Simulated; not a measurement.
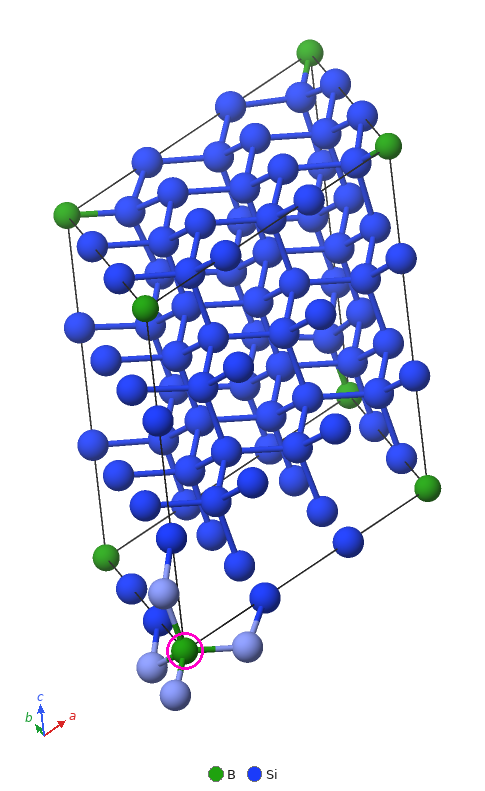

Structure drawing (ball-and-stick), viewed slightly off an axis. Thin lines show the simulation cell, with boundary atoms drawn in all their periodic places. The neighbours of the ringed atom that lie outside the box are added in fainter colours.

The composition is Si53B.

Question: In how many dimensions do the bonds extend?

Answer: The bonds build a three-dimensional framework.

Question: Describe the circled atom and its bonds.

Answer: It is the only boron atom in the cell, bonded to four Si in a tetrahedral arrangement.

The structure comes from a structure as deposited in the Crystallography Open Database, repeated into a supercell with a point defect put in. The atoms were relaxed in a fixed cell with DFT, PBE, plane-wave PAW, scalar-relativistic.

The run behind this (54 atoms in its input) took 3.9 min of wall time on 4 threads of Arm Neoverse V1, with a peak memory of 5 GiB. The host was shared, so the time is rough. The program was a development build.
